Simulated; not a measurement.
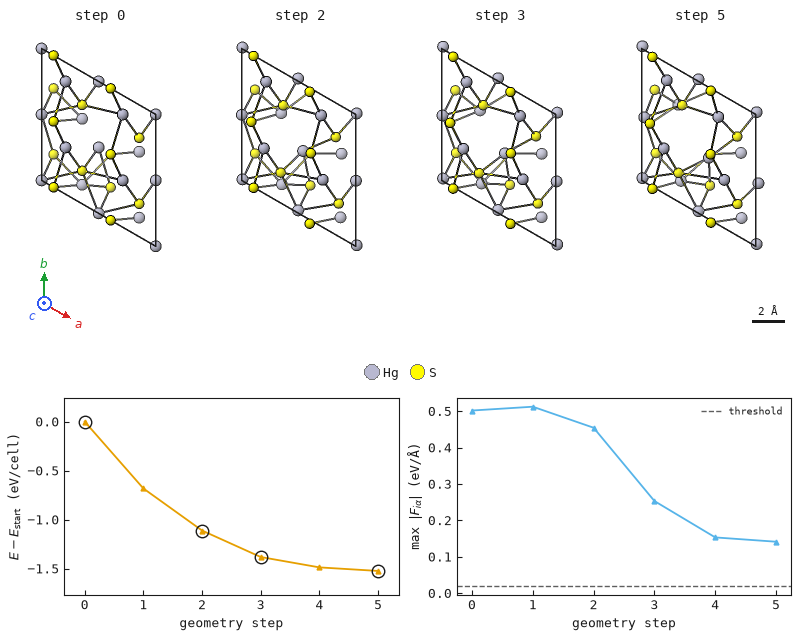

Frames of a relaxation of a defect cell of composition Hg12S11 (cell charge +2), marked on the history of the run. The picture is a ball-and-stick view of the cell of the calculation (origin shifted), seen along the c axis.

Case: S vacancy, atoms relaxed.

Level of theory: DFT PBEsol, scalar-relativistic, plane waves, PAW.

Input
```yaml
crystal:
  lattice:
    - [4.1389349478, -7.1688456187, 0.0]
    - [4.1389349477, 7.1688456188, 0.0]
    - [0.0, 0.0, 9.407655924]
  atoms:
    - { symbol: Hg, position: [0.3550654576, 0.3550654576, 0.6666666667] }
    - { symbol: Hg, position: [0.8550654576, 0.3550654576, 0.6666666667] }
    - { symbol: Hg, position: [0.3550654576, 0.8550654576, 0.6666666667] }
    - { symbol: Hg, position: [0.8550654576, 0.8550654576, 0.6666666667] }
    - { symbol: Hg, position: [0.1449345424, 0.0, 0.3333333333] }
    - { symbol: Hg, position: [0.6449345424, 0.0, 0.3333333333] }
    - { symbol: Hg, position: [0.1449345424, 0.5, 0.3333333333] }
    - { symbol: Hg, position: [0.6449345424, 0.5, 0.3333333333] }
    - { symbol: Hg, position: [0.5, 0.1449345424, 0.0] }
    - { symbol: Hg, position: [0.0, 0.1449345424, 0.0] }
    - { symbol: Hg, position: [0.5, 0.6449345424, 0.0] }
    - { symbol: Hg, position: [0.0, 0.6449345424, 0.0] }
    - { symbol: S, position: [0.2498966538, 0.2498966538, 0.1666666667] }
    - { symbol: S, position: [0.7498966538, 0.7498966538, 0.1666666667] }
    - { symbol: S, position: [0.2498966538, 0.7498966538, 0.1666666667] }
    - { symbol: S, position: [0.7501033462, 0.5, 0.8333333333] }
    - { symbol: S, position: [0.2501033462, 0.5, 0.8333333333] }
    - { symbol: S, position: [0.7501033462, 0.0, 0.8333333333] }
    - { symbol: S, position: [0.2501033462, 0.0, 0.8333333333] }
    - { symbol: S, position: [0.5, 0.2501033462, 0.5] }
    - { symbol: S, position: [0.0, 0.2501033462, 0.5] }
    - { symbol: S, position: [0.5, 0.7501033462, 0.5] }
    - { symbol: S, position: [0.0, 0.7501033462, 0.5] }
total_charge: 2
basis:
  ecutwfc: 420
kpoints:
  mp_grid: { grid: [3, 3, 4] }
hamiltonian:
  xc: pbesol
scf:
  occupations: { method: gaussian, width: 0.05 }
output:
  forces: true
  stress: true
  eigenvalues: true
  write_density: true
  write_potential: true
  elf: true
  volumetric_format: npy
relax:
  adjacent_minimum: "off"
  f_tol: 0.02
  max_steps: 50
```

Launched with:
```bash
dft run input.yaml --threads 4 --pin off --max-ram 9216MiB --backend cpu --events-out ev --progress --plain --runs-dir out
```

Question: What happens along the run?

Answer: The run was cut off at its time limit before it had confirmed the relaxation, so the last structure need not be the relaxed one. The energy falls by 1.524 eV per cell of the calculation in 5 geometry steps. Largest force component: 0.5 eV/Å at the start, 0.14 eV/Å at the end. The largest moves, 0.97 Å, are those of Hg6 and Hg9. Hg6 goes along [3 −1 1]. Largest moves by element: Hg 0.97 Å, S 0.27 Å. The cell stays as it was. Near-neighbour distances that change, for instance: Hg6–S21 3.049 → 2.461 Å, Hg6–S14 3.049 → 2.580 Å, Hg1–S22 3.266 → 2.951 Å, Hg1–S19 3.049 → 3.332 Å. New bonds form: Hg6–S21 (3.05 → 2.46 Å), Hg9–S16 (3.05 → 2.46 Å). Bond angles that change, for instance: S16–Hg2–S21 172.0° → 160.4°, S13–Hg5–S23 172.0° → 161.4°, Hg3–S22–Hg6 104.0° → 112.6°. From step 0 to 2: Hg atoms move most (0.39 Å), energy −1.111 eV per cell of the calculation. From step 2 to 3: Hg atoms move most (0.20 Å), energy −0.270 eV per cell of the calculation. From step 3 to 5: Hg atoms move most (0.38 Å), energy −0.142 eV per cell of the calculation.

Limits of the set-up: the periodic images lie only 8.3 Å apart, so the values are limited by the cell's size; the cell is charged, on a uniform background, and energies carry no finite-size correction.

A run of the PBEsol relaxation behind this (23 atoms in its input) was stopped at its time limit after 7.4 min of wall time on 4 threads of Arm Neoverse V1, with a peak memory of 2.6 GiB. The host was shared with other jobs. The program was a development build.
